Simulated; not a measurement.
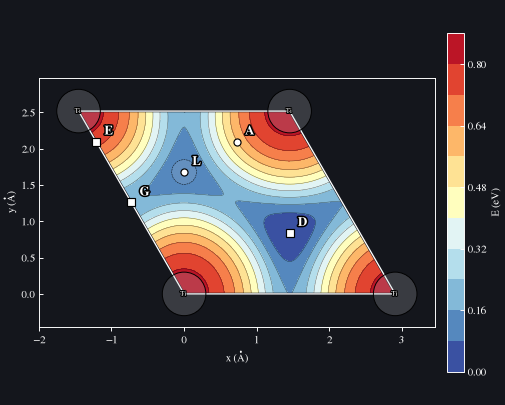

Cl on a Ti(111) slab cut from the Fm-3m phase, its upper half relaxed before the scan (12 atoms of substrate and one adsorbate in a 2 × 2 cell). 
- Cl is moved over the surface cell; relaxed at each place: the height of the adsorbate's atoms; substrate rigid; the origin of the map has the adsorbate above Ti9.
- Places are given modulo a cell vector. The map is drawn in real space over the plane of the surface.
- The scan uses a 6 × 6 grid; 10 points were computed and 26 follow by symmetry.
- Places are given in fractions of the 1 × 1 surface cell.
- All energies are given in eV relative to the lowest grid point.
- Computed with DFT PBE, scalar-relativistic, plane waves, PAW. Settings: cutoff 420 eV, k-mesh 6×6×1, gaussian smearing 0.1 eV, no spin polarisation.

The picture shows filled contours, labelled circles for the atoms of the top layer and small ones for the second layer, the outline of one cell of the plane, lettered points. Between grid points the surface is interpolated.

Q: Is E the lowest point of the computed grid?

A: No. E lies 0.75 eV above the lowest grid point, which is at a threefold hollow over a third-layer Ti atom, (4/6, 2/6) of the cell vectors.

Q: What kind of point is each of A, D, G, L: minimum, saddle, maximum or slope?

A: A: on a slope; D: minimum; G: saddle point; L: minimum. (In these two coordinates alone; a stationary point may lie a little off the grid point.)

PAW datasets: the set soft_1.

A run of the calculation behind this (13 atoms in its input) took 9.1 min on 2 threads of Intel Xeon 6975P-C (Granite Rapids). Command: `dft run input.yaml --threads 2 --pin off --max-ram 6144MiB --backend cpu --events-out ev --progress --plain --runs-dir out`. The host was shared with other jobs. The program was a development build.
